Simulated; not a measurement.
## Energy of Zr along a strain of the cell

System: Zr (I4/mmm, 1 atom in the cell).
Method: DFT r2SCAN, scalar-relativistic, plane waves, PAW, no spin polarisation.

The 8 runs differ only in the geometry, by a strain of the cell at fixed fractional positions. Against run 5, the strain is εzz = η. The structure derives from an entry of the Crystallography Open Database.

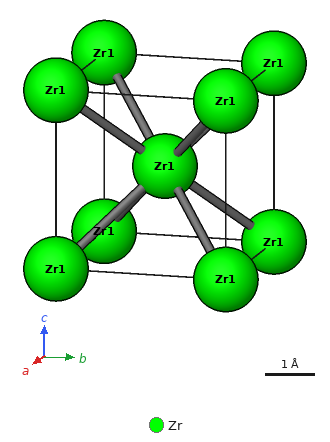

Figure 1. The structure of run 5 (ball-and-stick view of the cell 2 times as large as that of the calculation, set on its symmetry axes, seen slightly off an axis; atoms are numbered from 1 in the order of the input).

**Input of run 5**
```yaml
crystal:
  lattice:
    - [-1.81, 1.81, 1.877875]
    - [1.81, -1.81, 1.877875]
    - [1.81, 1.81, -1.877875]
  atoms:
    - { symbol: Zr, position: [0.0, 0.0, 0.0] }
basis:
  ecutwfc: 500
kpoints:
  mp_grid: { grid: [18, 18, 18] }
hamiltonian:
  xc: r2scan
scf:
  occupations: { method: gaussian, width: 0.15 }
output:
  forces: true
  stress: true
  eigenvalues: true
```

Lattice vectors (Å) and fractional positions of run 5:
```
  -1.810000    1.810000    1.877875
   1.810000   -1.810000    1.877875
   1.810000    1.810000   -1.877875
Zr  0.000000  0.000000  0.000000
```

Run 4 differs from it as follows:
```diff
-    - [-1.81, 1.81, 1.877875]
-    - [1.81, -1.81, 1.877875]
-    - [1.81, 1.81, -1.877875]
+    - [-1.81, 1.81, 1.742125]
+    - [1.81, -1.81, 1.742125]
+    - [1.81, 1.81, -1.742125]
```

**Results, with one run withheld**

```csv
run,strain parameter η (%),"free energy per atom, from the lowest run given (meV)",pressure (GPa)
1,−18.0723,85.41,14.35
2,−14.4578,26.89,9.07
3,−10.8434,0.00,4.45
4,−7.2289,?,?
5,0.0000,21.97,−5.43
6,3.6145,54.24,−7.70
7,7.2289,94.63,−9.58
8,10.8434,141.24,−11.21
```

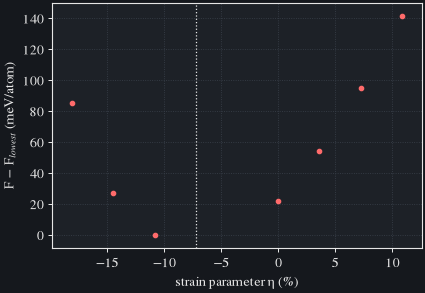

Figure 2. Free energy per atom of the runs given; the dotted line marks run 4.

What should run 4 give?

A cubic polynomial in the coordinate, fitted to the 7 runs given, misses them by at most 2.33 meV per atom. With x = η + 3.0981, it reads F = 0.61088 + 5.066 x + 0.52805 x² − 0.012289 x³ (meV per atom). At run 4 it gives −10.44 meV per atom, and the run itself gives −7.32. The fit has its minimum at η = −7.2835 %.

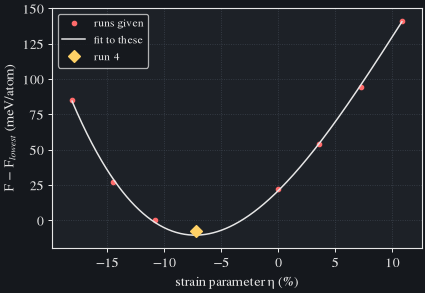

Figure 3. The fit and the withheld run.

**Output, shortened to warnings, some set-up lines, iterations and results (run 4)**
```
Basis set: ecut = 500 eV, 587 PW (Γ), exchange–correlation on 96×96×96 points (64 copies of the dense FFT grid, shifted against one another)
Symmetry: 16 space group operations
k-points: 480 of 5832
Initial density: superposition of atomic densities (neutral atoms: chi_scale 0, normalization atom), corrected by the library's trained network
[...]
SCF iter   1: F=—  HF=-4194.887689 eV  |F-HF|=—  |Δ(HF+E_count)|=         —  Δρ=6.42e-3  dr2=5.82e-3  dr2_τ=3.91e-3  ethr=1.77e-3  ⟨swp⟩=5.0  Hψ=27196  notcnv=0
SCF iter   2: F=—  HF=-4194.914585 eV  |F-HF|=—  |Δ(HF+E_count)|=   2.69e-2  Δρ=2.95e-3  dr2=7.11e-4  dr2_τ=2.84e-4  ethr=4.85e-5  ⟨swp⟩=2.0  Hψ=12931  notcnv=0  defer=11
SCF iter   3: F=—  HF=-4194.915295 eV  |F-HF|=—  |Δ(HF+E_count)|=   7.10e-4  Δρ=8.58e-4  dr2=5.41e-5  dr2_τ=1.28e-5  ethr=5.93e-6  ⟨swp⟩=2.5  Hψ=7672  notcnv=0  defer=11
SCF iter   4: F=—  HF=-4194.915374 eV  |F-HF|=—  |Δ(HF+E_count)|=   7.88e-5  Δρ=1.18e-4  dr2=2.27e-6  dr2_τ=8.11e-8  ethr=4.51e-7  ⟨swp⟩=2.8  Hψ=7474  notcnv=0  defer=11
SCF iter   5: F=—  HF=-4194.915375 eV  |F-HF|=—  |Δ(HF+E_count)|=   1.32e-6  Δρ=6.19e-5  dr2=6.21e-7  dr2_τ=1.70e-8  ethr=1.89e-8  ⟨swp⟩=1.4  Hψ=5611  notcnv=0  defer=11
SCF iter   6: F=-4194.915376 eV  HF=-4194.915376 eV  |F-HF|=6.04e-9  |Δ(HF+E_count)|=   5.17e-7  Δρ=1.21e-5  dr2=2.05e-8  dr2_τ=1.91e-9  ethr=8.33e-10  ⟨swp⟩=3.2  Hψ=19705  …
SCF 1 converged in 6 iterations: F = -4194.915376 eV  dr2 = 2.05e-8
SCF converged after 6 iterations
Free energy (F): -4194.915376 eV
Harris-Foulkes:  -4194.915376 eV  (|F-HF|=6.04e-9)
Internal energy: -4194.895802 eV  (E = F + TS)
E sigma→0 (E₀):  -4194.905589 eV
Entropy (-TS):   -0.019573 eV (-19.573 meV/atom)
Fermi energy:    14.068618 eV
--- Per-component energies (eV) ---
  E_band       = -101.750696
  E_kinetic    = 332.447002
  E_local      = -615.834307  (includes V_loc(G=0)·N_el)
  E_nonlocal   = 80.427107
  E_hartree    = 190.284614
  E_xc         = -155.248367
  E_vxc        = -210.596671  (∫ρ·V_xc dr)
  E_paw        = -2971.194126  (= ΣΔE_a)
  E_vpaw       = -81.273456  (= ΣTr[D̂ρ^β])
  E_aug_tail   = 0.000010  (compensation charges beyond the density's cutoff)
  E_vtau       = 12.511525  (kinetic-family band-sum trace: ∫τ·v_τ [+ j·A + Jᵃ·Aᵃ] dr)
  E_ewald      = -1055.612994
  E_core_change = -0.164742  (= ΣΔE_core)
  E_smearing   = -0.019573  (= −TS)
  E_closure    = 0.000000  (closes the sum)
  Σ components = -4194.915376   (vs F -4194.915376, Δ=0.00e0)
--- Forces (eV/Å), atoms counted from 1 ---
  atom   1  Zr     0.00000000     0.00000000     0.00000000
  max |Σ_I F_I| component: 2.47e-32 eV/Å
--- Stress (GPa, compression-positive) ---
        0.873110       0.000000      -0.000000
        0.000000       0.873110       0.000000
        0.000000       0.000000      -0.163894
  P = ⅓ Tr σ = 0.5274 GPa (5.274 kbar)
```

Run times: 8 timed runs behind this (r2SCAN single point) needed 12 to 17 s of wall time each (median 12 s), on one thread (processor not recorded). The program was a development build.
